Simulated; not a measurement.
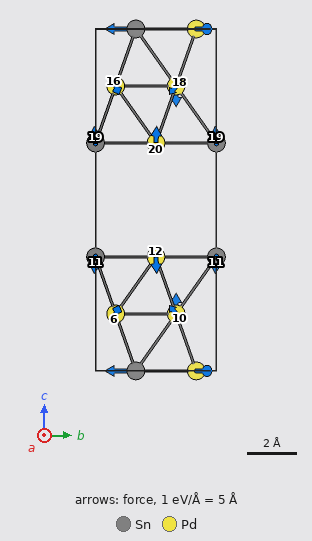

Starting geometry of an interface cell of composition SnPd$_{3}$ with the computed forces as blue arrows. Style: ball-and-stick. Shown: the cell of the calculation, along the a axis.

Case: symmetric tilt boundary Sigma 3 (1 1 1), mirror on the next plane, shift [0, 0].

All numbers below come from DFT PBE, scalar-relativistic, plane waves, PAW. (plane-wave cutoff 420 eV; k-point mesh 9 × 9 × 3; occupations gaussian; smearing width 0.1 eV; no spin polarisation; cell relaxed at fixed a, b, alpha, beta, gamma; force threshold 0.02 eV/Å; at most 60 steps)

Is this structure relaxed? If not, where do the atoms go?

It isn't relaxed: the largest force vector, on Pd atoms, is 0.26 eV/Å. The final displacements have little in common with the starting forces (cosine between the two patterns −0.19). The largest moves relative to the cell, 0.62 Å, are those of Pd atoms. By element the largest moves are Pd 0.62 Å, Sn 0.49 Å. The volume changes by −13.2 %, with a = b unchanged at 5.713 Å, c 13.993 → 12.144 Å (−13.2 %). Near-neighbour distances that change, for instance: Pd–Pd 4.660 → 2.796 Å, Sn–Sn 4.660 → 3.068 Å, Pd–Sn 2.856 → 2.778 Å, Pd–Sn 2.858 → 2.901 Å. New bonds form: Pd–Pd (4.66 → 2.80 Å), Sn–Sn (4.66 → 3.07 Å). The energy falls by 1.648 eV per cell of the calculation in 6 accepted moves (8 points after the start). Largest force component: 0.26 eV/Å at the start, 0.02 eV/Å at the end. The pressure goes from −2.75 to −1.23 GPa. The line search rejected the trial step at point 5 of the run, counted from 0. At 1 point the geometry stayed and the basis and grid were re-selected for the new cell (energy shift of 19.7 meV per cell of the calculation at most each time). The run took 15 min on 4 threads of Arm Neoverse V1, on a shared host, peak memory 2.6 GiB.
